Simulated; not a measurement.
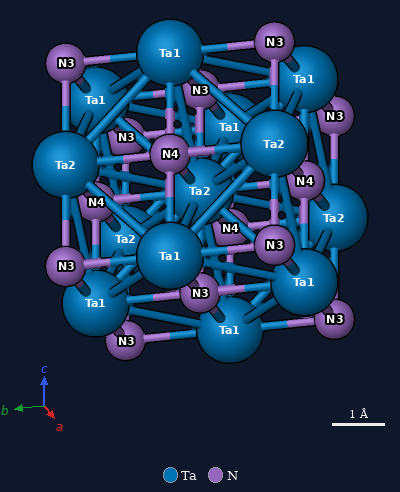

Fig. 1: The structure as given in the input (ball-and-stick view of the cell 2 times as large as that of the calculation, set on its symmetry axes, seen at an oblique angle; atoms are numbered from 1 in the order of the input). An atom can appear more than once, as a periodic image.

**Run report: TaN, single-point calculation**

System: TaN (4 atoms in the cell).
Method: DFT r2SCAN, scalar-relativistic, plane waves, PAW, no spin polarisation.

The structure derives from an entry of the Crystallography Open Database. It belongs to a series of runs on one base structure; here: equal strain along all axes, cell held, atoms relaxed: -4.5 %. Figures and captions count atoms from 1; the log counts them from 0 in places.

The program's output:
```
Engine: dft, x86_64-unknown-linux-gnu
Pseudopotentials: kind: paw
Pseudopotential: Ta, paw, valence charge 13, recommended cutoff 500 eV (meta_gga), Ta.paw
Pseudopotential: N, paw, valence charge 5, recommended cutoff 500 eV (meta_gga), N.paw
Functional definition: r2SCAN
  parameter k0 = 0.174
  parameter k1 = 0.065
  parameter a1 = 4.9479
  exchange = r2scan_x(k0 = k0, k1 = k1, a1 = a1)
  correlation = r2scan_c
Crystal: 4 atoms, lattice volume = 37.009 Å³
Basis set: ecut = 500 eV, 927 PW (Γ), exchange–correlation on 96×96×128 points (64 copies of the dense FFT grid, shifted against one another)
Bands: 22, of which v1, the nominal top of the filled ones, is band 18 counted from 1 (17 counted from 0)
Symmetry: 32 space group operations
Space group: Fm-3m (ITA 225), of the structure as read, at distance tolerance 3.3e-5 Å
k-points: 315 of 3072
Non-local potential: Ta, projectors of the file, l = 0: 3, l = 1: 2, l = 2: 2, l = 3: 1
Non-local potential: N, projectors of the file, l = 0: 2, l = 1: 2, l = 2: 1
PAW form: soft (Blöchl's): semilocal exchange-correlation on the pseudo side does not see the compensation charge
PAW frozen core: Ta, regenerated for the run's functional (the file was generated under x = pbe(κ = 0.804, μ = 0.2195149727645171), c = pbe(β = 0.06672455060314922))
PAW frozen core: N, regenerated for the run's functional (the file was generated under x = pbe(κ = 0.804, μ = 0.2195149727645171), c = pbe(β = 0.06672455060314922))
PAW one-centre angular grid: Ta, 590 points (default); XC on 160 Gauss nodes
PAW one-centre angular grid: N, 302 points (default); XC on 160 Gauss nodes
Initial density: superposition of atomic densities (neutral atoms: chi_scale 0, normalization atom), corrected by the library's trained network
Initial wavefunctions: pseudopotential atomic-orbital guess
Functional: x = r2scan, c = r2scan; τ floored in thin density (d = 2e-4 eV/Å³)
SCF iter   1: F=—  HF=-20660.918905 eV  |F-HF|=—  |Δ(HF+E_count)|=         —  Δρ=7.35e-3  dr2=7.20e-3  dr2_τ=4.22e-1  ethr=1.77e-3  ⟨swp⟩=5.6  Hψ=69831  notcnv=0  defer=53
automatic band count: the SCF goes on with 26 bands, as 22 were too few: the levels above may hold too much charge
preconditioner: auto → Kerker (q_TF=auto, 2.716 Å⁻¹)  [metal: Δε(μ)=0.007 eV  Ē_g=13.086 eV  σ=0.100 eV  W_gap=0.04  n_scr=14 (ndim 8)  ℏωp=27.3 eV  f_vac=0.000  D(μ)=1.68/eV (n_scr^D=14)]
SCF iter   2: F=—  HF=-20661.117945 eV  |F-HF|=—  |Δ(HF+E_count)|=   1.99e-1  Δρ=6.62e-3  dr2=1.07e-2  dr2_τ=7.79e-4  ethr=2.00e-5  ⟨swp⟩=2.0  Hψ=18123  notcnv=0  defer=777
SCF iter   3: F=—  HF=-20661.118136 eV  |F-HF|=—  |Δ(HF+E_count)|=   1.91e-4  Δρ=4.18e-3  dr2=3.70e-3  dr2_τ=2.59e-4  ethr=2.00e-5  ⟨swp⟩=1.9  Hψ=10024  notcnv=0  defer=777
SCF iter   4: F=—  HF=-20661.119247 eV  |F-HF|=—  |Δ(HF+E_count)|=   1.11e-3  Δρ=1.33e-3  dr2=5.23e-4  dr2_τ=4.60e-5  ethr=1.03e-5  ⟨swp⟩=2.0  Hψ=10624  notcnv=0  defer=777
SCF iter   5: F=—  HF=-20661.119217 eV  |F-HF|=—  |Δ(HF+E_count)|=   3.09e-5  Δρ=3.60e-4  dr2=4.04e-5  dr2_τ=1.83e-6  ethr=1.45e-6  ⟨swp⟩=2.1  Hψ=9872  notcnv=0  defer=777
SCF iter   6: F=—  HF=-20661.119217 eV  |F-HF|=—  |Δ(HF+E_count)|=   6.41e-7  Δρ=7.30e-5  dr2=1.80e-6  dr2_τ=7.72e-8  ethr=1.12e-7  ⟨swp⟩=2.0  Hψ=10109  notcnv=0  defer=777
SCF iter   7: F=-20661.119217 eV  HF=-20661.119217 eV  |F-HF|=1.82e-8  |Δ(HF+E_count)|=   2.90e-7  Δρ=1.31e-5  dr2=5.78e-8  dr2_τ=3.76e-9  ethr=2.78e-10  ⟨swp⟩=12.0  Hψ=58295  notcnv=0
SCF 1 converged in 7 iterations: F = -20661.119217 eV  dr2 = 5.78e-8
  greatest PAW one-centre occupation: 0.998 electrons in one spin orbital (limit 2), on the Ta atom at site 1 (counted from 0), in its partial waves of l = 0
```

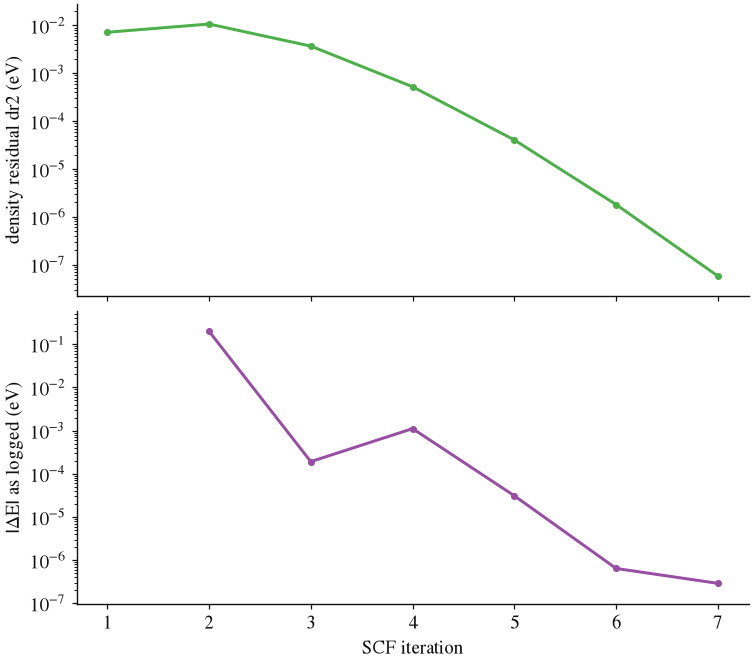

Fig. 2: Convergence of the self-consistent field: density residual dr2 and size of the energy change against the SCF iteration. The residual falls almost steadily, with no more than small rises.

```
SCF converged after 7 iterations
Free energy (F): -20661.119217 eV
Harris-Foulkes:  -20661.119217 eV  (|F-HF|=1.82e-8)
Internal energy: -20661.110774 eV  (E = F + TS)
E sigma→0 (E₀):  -20661.114996 eV
Entropy (-TS):   -0.008443 eV (-2.111 meV/atom)
Fermi energy:    25.192221 eV
--- Per-component energies (eV) ---
  E_band       = -8.369123
  E_kinetic    = 1029.969765
  E_local      = -979.582076  (includes V_loc(G=0)·N_el)
  E_nonlocal   = 124.583408
  E_hartree    = 348.744642
  E_xc         = -538.381965
  E_vxc        = -627.092609  (∫ρ·V_xc dr)
  E_paw        = -17108.558252  (= ΣΔE_a)
  E_vpaw       = -286.119829  (= ΣTr[D̂ρ^β])
  E_aug_tail   = 0.000248  (compensation charges beyond the density's cutoff)
  E_vtau       = 32.381220  (kinetic-family band-sum trace: ∫τ·v_τ [+ j·A + Jᵃ·Aᵃ] dr)
  E_ewald      = -3536.314856
  E_core_change = -1.571690  (= ΣΔE_core)
  E_smearing   = -0.008443  (= −TS)
  E_closure    = 0.000000  (closes the sum)
  Σ components = -20661.119217   (vs F -20661.119217, Δ=0.00e0)
--- Forces (eV/Å), atoms counted from 1 ---
  atom   1  Ta     0.00000000    -0.00000000    -0.00000000
  atom   2  Ta     0.00000000    -0.00000000    -0.00000000
  atom   3  N      0.00000000    -0.00000000    -0.00000000
  atom   4  N      0.00000000    -0.00000000    -0.00000000
  max |Σ_I F_I| component: 5.56e-29 eV/Å
--- Stress (GPa, compression-positive) ---
       65.467787       0.000000       0.000000
       -0.000000      65.467787       0.000000
        0.000000       0.000000      65.747863
  P = ⅓ Tr σ = 65.5611 GPa (655.611 kbar)
--- Band table (eV; the first three rows and the last of 315) ---
  k-point 0: bands = ["-46.0802", "-45.9240", "-12.8128", "-12.0688", "-12.0688", "-11.5985", "-11.5985", "-11.5981", "4.0561", "5.2186", "17.9186", "18.5412", "19.9083", "19.9083", "20.6432", "20.6432", "20.6433", "22.6207", "22.6207", "22.6207", "25.4045", "25.4050", "27.9490", "28.2680", "29.6335", "29.6335"]
  k-point 1: bands = ["-46.0776", "-45.9267", "-12.7971", "-12.0610", "-12.0610", "-11.6252", "-11.6067", "-11.6067", "4.1309", "5.2602", "17.7352", "18.5897", "19.8785", "19.8785", "20.1275", "20.4837", "20.4837", "22.5099", "22.8933", "22.8933", "25.4401", "25.8898", "27.8947", "28.4564", "29.6021", "29.6021"]
  k-point 2: bands = ["-46.0698", "-45.9345", "-12.7502", "-12.0380", "-12.0380", "-11.7028", "-11.6307", "-11.6307", "4.3444", "5.3741", "17.2544", "18.7343", "19.0365", "19.7973", "19.7973", "20.1676", "20.1676", "22.2018", "23.5435", "23.5435", "25.5455", "26.7631", "27.7384", "29.1416", "29.4832", "29.4832"]
  k-point 314: bands = ["-45.9236", "-45.9236", "-12.4506", "-12.4506", "-12.4506", "-12.4506", "-12.1303", "-12.1303", "6.1947", "6.1947", "16.4366", "16.4366", "17.5026", "17.5026", "17.5026", "17.5026", "24.9454", "24.9454", "24.9454", "24.9454", "29.6530", "29.6530", "30.7340", "30.7340", "31.1827", "31.1827"]
```

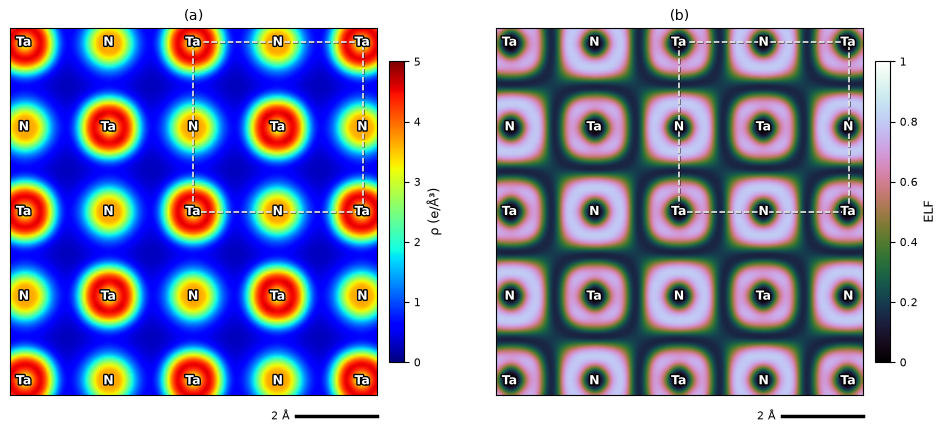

Fig. 3: (a) valence electron density; (b) ELF on the (010) plane of the conventional cell. Ta–N (2.10 Å): the density is about 0.66 e/Å³ at the midpoint; the ELF is about 0.15 at the midpoint; a polar contact without a shared pair, in a metal. Ta–Ta (2.97 Å): ρ at the midpoint is about 0.28 e/Å³; the ELF is about 0.20 at the midpoint (no shared electron pair). Away from the nuclei the density in this plane falls to 0.28 e/Å³ at its lowest. The strong features right at Ta lie inside the PAW spheres (semicore, d or f shells) and say nothing about bonding. In a PAW calculation such maps are meaningful between the atoms, not at the nuclei.

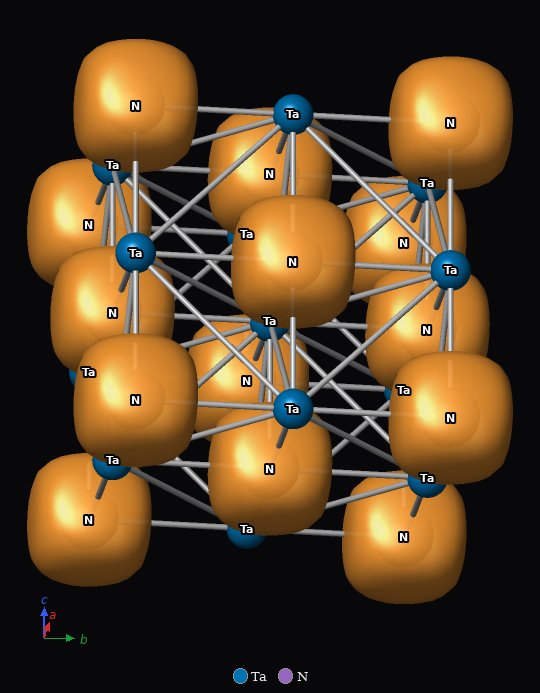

Fig. 4: Isosurface of the electron localisation function at 0.6 (orange), seen at an oblique angle. Core shells and regions of very low density are left out. Sticks mark near contacts. The outline is the cell set on symmetry axes. Values along some short contacts: Ta–N (2.10 Å): the ELF is about 0.15 at the midpoint (no shared pair; the contact is polar). Ta–Ta (2.97 Å): the ELF is about 0.20 at the midpoint; no shared electron pair.

The run was set up as follows.

Input file:
```yaml
crystal:
  lattice:
    - [2.0993443314, 2.0993443314, 0.0]
    - [-2.0993443314, 2.0993443314, 0.0]
    - [0.0, 0.0, 4.1986886627]
  atoms:
    - { symbol: Ta, position: [0.5, 0.5, 0.0] }
    - { symbol: Ta, position: [0.0, 0.0, 0.5] }
    - { symbol: "N", position: [0.0, 0.0, 0.0] }
    - { symbol: "N", position: [0.5, 0.5, 0.5] }
basis:
  ecutwfc: 500
kpoints:
  mp_grid: { grid: [16, 16, 12] }
hamiltonian:
  xc: r2scan
scf:
  occupations: { method: gaussian, width: 0.1 }
output:
  forces: true
  stress: true
  eigenvalues: true
  write_density: true
  write_potential: true
  elf: true
  volumetric_format: npy
```

Command:
```bash
dft run input.yaml --threads 1 --pin off --max-ram 2560MiB --backend cpu --events-out ev --progress --plain --runs-dir out
```

Results in brief:

| quantity | value |
| --- | --- |
| outcome | converged |
| space group (tolerance 0.01 Å) | Fm-3m (225) |
| electrons treated | 36 |
| free energy | −20661.1192 eV |
| Fermi energy | 25.192 eV |
| gap on the k-point mesh | none (metallic) |
| pressure | 65.56 GPa |
| largest force (length of the vector) | under 0.001 eV/Å |
| hardware | 1 thread of Intel Xeon (Granite Rapids), 16 GiB of memory available, shared host |
| wall time | 21 s |
| peak memory | 0.67 GiB |

Spin–orbit coupling is left out, which matters for Ta. The cell is under a pressure of 66 GPa at this level, so it is not at its volume of zero pressure.
